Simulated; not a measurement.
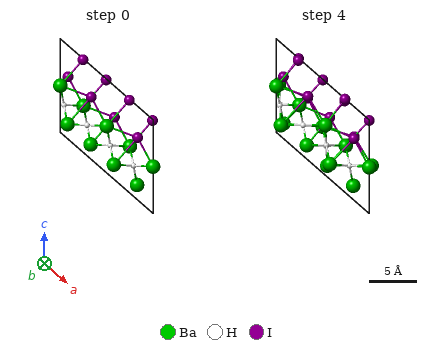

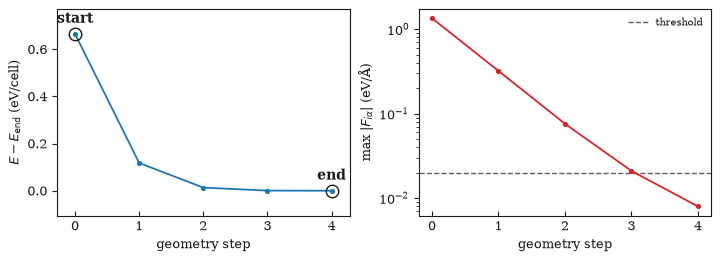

First and last geometry of a relaxation of a defect cell of composition Ba$_{8}$H$_{7}$I$_{8}$ (cell charge +1) (started half-way along a vacancy jump, in the symmetry of that start), with the history of the run. A ball-and-stick model of the conventional cell (2 times the calculation's cell) (origin shifted), seen along the b axis. Lengths and directions refer to the drawn axes.

Computed with DFT PBEsol, scalar-relativistic, plane waves, PAW. Set-up: plane-wave cutoff 420 eV; k-point mesh 4 × 4 × 4; occupations gaussian; smearing width 0.05 eV; no spin polarisation; atoms relaxed in a fixed cell; force threshold 0.02 eV/Å; at most 60 steps.

**Read the history and describe the run.**

It converged. Over 4 geometry steps the energy falls by 0.665 eV per cell of the calculation. Largest force component: 1.4 eV/Å at the start, 0.008 eV/Å at the end. The largest moves, 0.30 Å, are those of Ba atoms. Largest moves by element: Ba 0.30 Å, I 0.12 Å, H 0.09 Å. The cell stays as it was. Near-neighbour distances that change, for instance: Ba–I 3.867 → 4.244 Å, Ba–H 2.103 → 2.380 Å, Ba–I 3.683 → 3.485 Å, Ba–I 3.531 → 3.398 Å. Among the angles between lasting bonds that change: Ba–I–Ba 110.9° → 101.9°, Ba–H–Ba 103.8° → 110.8°, Ba–I–Ba 180.0° → 173.6°.

```csv
step,"E − E(0), meV/atom","largest force component, eV/Å"
0,0.00,1.3537
1,-23.80,0.3216
2,-28.35,0.0760
3,-28.90,0.0210
4,-28.93,0.0080
```

Limits of the set-up: the cell is charged, on a uniform background, and energies carry no finite-size correction.

Time and hardware: the PBEsol relaxation behind this (23 atoms in its input) took 3.8 min of wall time on 4 threads of Arm Neoverse V2, with a peak memory of 3 GiB. Command: `dft run input.yaml --threads 4 --pin off --max-ram 9216MiB --backend cpu --events-out ev --progress --plain --runs-dir out`. The host was shared with other jobs. The program was a development build.
